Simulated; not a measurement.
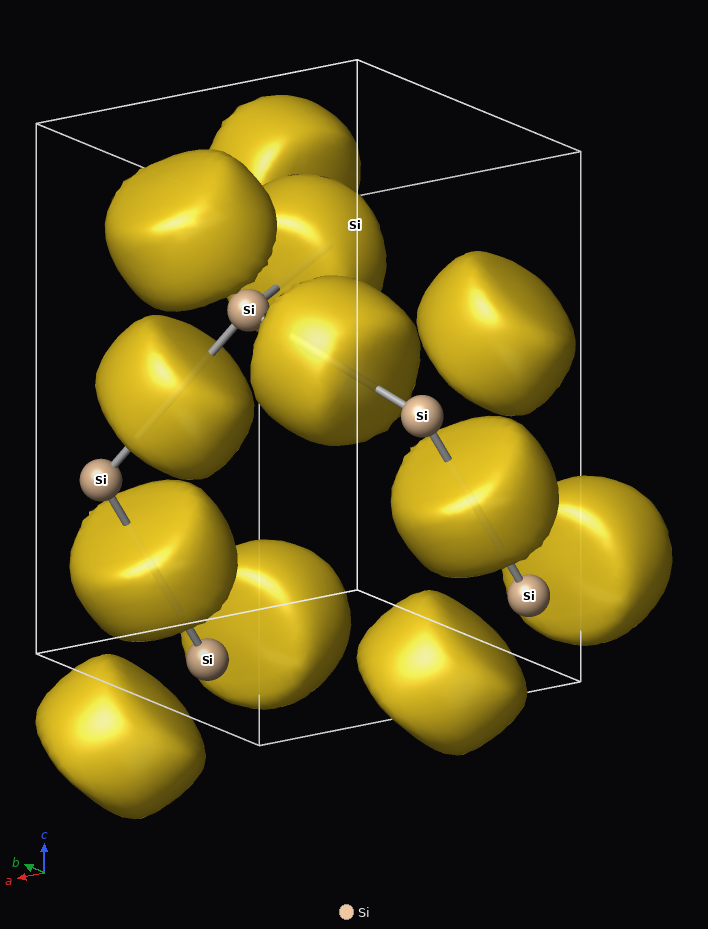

The picture shows: Si. Isosurface of the ELF at 0.7 (yellow), seen at an oblique angle. Core shells and regions of very low density are left out. Sticks mark near contacts.

Space group P2₁2₁2₁; changed on purpose from its base cell (mode 4 frozen in at -0.117 Å, equal normal strain along x, y and z -0.0083); PAW files of the earlier set (soft_1).

All numbers below come from DFT PBE, scalar-relativistic, plane waves, PAW.

Core electrons are frozen (PAW), and the valence fields are smoothed inside the atomic spheres.

```
Si
1.0
     0.00000   -2.71206   -2.71206
     0.00000    2.71206   -2.71206
     5.42412    0.00000    0.00000
Si
4
Direct
  0.50793 0.27919 0.87500
  0.99207 0.72081 0.37500
  0.00793 0.22081 0.12500
  0.49207 0.77919 0.62500
```

### Describe the localisation domains.

The surface consists of eight regions between bonded Si–Si atoms (shared pairs), counted in one cell of 4 atoms. Any copies at cell faces, edges or corners count once. Profiles from the grid: Si–Si (2.35 Å): the ELF peaks at about 0.95 between the atoms; a covalent bond.

### Does the calculation give a band gap?

It is gapped, with a Kohn–Sham gap of 0.53 eV on the k-point mesh (the band edges may lie off the mesh, which would make the gap smaller).

Run time: the PBE single point behind this (4 atoms in its input) took 25 s (wall time) on one thread of Arm Neoverse N1, with a peak memory of 0.38 GiB. Launch command: `dft run input.yaml --threads 1 --pin off --max-ram 2048MiB --backend cpu --events-out ev --progress --plain --runs-dir out`. The host was shared with other jobs. The program was a development build.
